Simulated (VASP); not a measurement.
# SnO2: band-structure run (part 3 of 3)

The same run, continued: SnO2 (P4₂/mnm, 6 atoms in the cell); Kohn-Sham DFT of a periodic cell, PBE, spin-orbit coupling, VASP PAW PBE potentials, recommended, no spin polarisation (VASP 6.6.1); cutoff 520 eV, 4×4×6 k-mesh, Gaussian smearing of 0.02 eV. The structure derives from an entry of the Crystallography Open Database.

Geometry of the input (Å; fractional positions):
```
4.7380  0.0000  0.0000
0.0000  4.7380  0.0000
0.0000  0.0000  3.1865
Sn 0.5000  0.5000  0.5000
Sn 0.0000  0.0000  0.0000
O  0.8071  0.1929  0.5000
O  0.6929  0.6929  0.0000
O  0.1929  0.8071  0.5000
O  0.3071  0.3071  0.0000
```

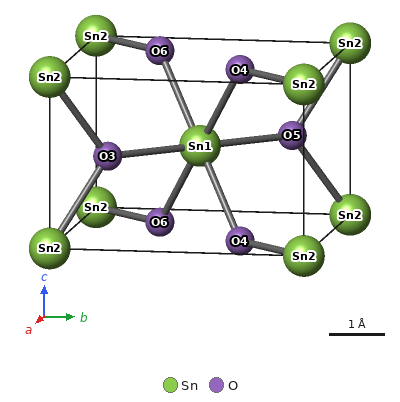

**Figure 1.** The input geometry (ball-and-stick view of the cell of the calculation, seen slightly off an axis; atoms are numbered from 1 in the order of the input).

## KPOINTS_OPT
```
path GXMGZRAZ,XR,MA
20
line-mode
reciprocal
 0.0000000000  0.0000000000  0.0000000000  G
 0.0000000000  0.5000000000  0.0000000000  X

 0.0000000000  0.5000000000  0.0000000000  X
 0.5000000000  0.5000000000  0.0000000000  M

 0.5000000000  0.5000000000  0.0000000000  M
 0.0000000000  0.0000000000  0.0000000000  G

 0.0000000000  0.0000000000  0.0000000000  G
 0.0000000000  0.0000000000  0.5000000000  Z

 0.0000000000  0.0000000000  0.5000000000  Z
 0.0000000000  0.5000000000  0.5000000000  R

 0.0000000000  0.5000000000  0.5000000000  R
 0.5000000000  0.5000000000  0.5000000000  A

 0.5000000000  0.5000000000  0.5000000000  A
 0.0000000000  0.0000000000  0.5000000000  Z

 0.0000000000  0.5000000000  0.0000000000  X
 0.0000000000  0.5000000000  0.5000000000  R

 0.5000000000  0.5000000000  0.0000000000  M
 0.5000000000  0.5000000000  0.5000000000  A
```

## POSCAR
```
SnO2
1.0
    4.7380000000      0.0000000000      0.0000000000
    0.0000000000      4.7380000000      0.0000000000
    0.0000000000      0.0000000000      3.1865000000
Sn O
2 4
Direct
    0.5000000000      0.5000000000      0.5000000000
    0.0000000000      0.0000000000      0.0000000000
    0.8071000000      0.1929000000      0.5000000000
    0.6929000000      0.6929000000      0.0000000000
    0.1929000000      0.8071000000      0.5000000000
    0.3071000000      0.3071000000      0.0000000000
```

Command:
```bash
cat potpaw_PBE.64/Sn_d/POTCAR potpaw_PBE.64/O/POTCAR > POTCAR
mpirun -np 4 vasp_ncl > vasp.out
```

## Results in brief

| quantity | value |
| --- | --- |
| outcome | converged |
| space group (tolerance 0.01 Å) | P4₂/mnm (136) |
| electrons treated | 52 |
| free energy | −37.2320 eV |
| Fermi energy of the self-consistent step | 6.286 eV |
| gap on the k-point mesh | 1.27 eV |
| gap on the band path | 1.27 eV |
| pressure | 11.73 GPa |
| largest force (length of the vector) | 0.293 eV/Å |
| hardware | 4 threads of Intel Xeon (Granite Rapids), 192 GiB of memory available, shared host |

## Notes

The cell is under a pressure of 11.7 GPa at this level, so it is not at its volume of zero pressure.
